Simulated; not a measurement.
System: AlCu₃, space group Fm-3m (No. 225).

The given structure:
```
CELL_PARAMETERS angstrom
0.00000 2.88347 2.88347
2.88347 0.00000 2.88347
2.88347 2.88347 0.00000
ATOMIC_POSITIONS crystal
Al 0.00000 0.00000 0.00000
Cu 0.50000 0.50000 0.50000
Cu 0.25000 0.25000 0.25000
Cu 0.75000 0.75000 0.75000
```

Calculation: one atom of a crystal moved along a line, all else fixed, by plane-wave density functional theory with PAW datasets, free energies less that of the undisturbed cell; scalar-relativistic. Level: PBEsol, no spin polarisation.

- wave cutoff: 420 eV
- k mesh: 14×14×14
- occupations: Gaussian
- smearing width: 0.15 eV
- k shift: (0, 0, 0) (mesh steps)
- start: relaxed
- moved atom: 3
- direction: (0.7071, 0.7071, 0) (Cartesian unit vector)

Predict the energy change and force along the direction (sum over moved atoms) against displacement. The displacement takes the values −0.60, −0.36, 0.00, 0.48 Å.

The energy rises on both sides of the starting structure, which is therefore the lowest of these points. The energy change is 1.48 eV/cell at displacement −0.60 Å and 0.86 eV/cell at 0.48 Å; the lowest computed point is at displacement 0.00 Å (0.00 eV/cell), and no other minimum shows among the points. The force along the direction (sum over moved atoms) falls from 6.1 eV/Å at displacement −0.60 Å to −4.2 eV/Å at 0.48 Å, and changes sign near 0.00 Å.

| displacement (Å) | energy change (eV/cell) | force along the direction (sum over moved atoms) (eV/Å) |
| --- | --- | --- |
| −0.60 | 1.48 | 6.1 |
| −0.36 | 0.45 | 2.8 |
| 0.00 | 0.00 | 0.0 |
| 0.48 | 0.86 | −4.2 |

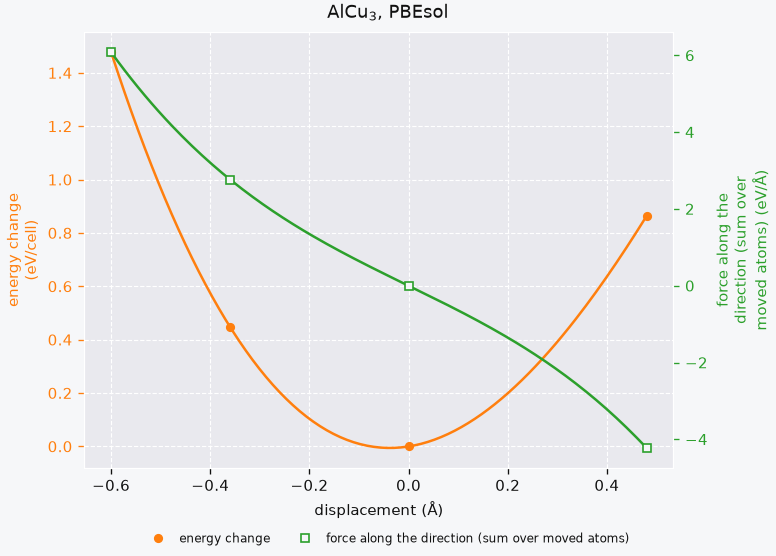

Cost: 4 of the runs behind this (PBEsol single point; inputs of 4 atoms) needed 2.9 s to 3.7 min of wall time each, on 1 to 2 threads of Intel Xeon 6975P-C (Granite Rapids) or Intel Xeon at 2.5 GHz (Skylake/Cascade Lake). Launch command of the longest: `dft run input.yaml --threads 1 --pin off --max-ram 2560MiB --backend cpu --events-out ev --progress --plain --runs-dir out`. The hosts were shared, and the program was a development build.
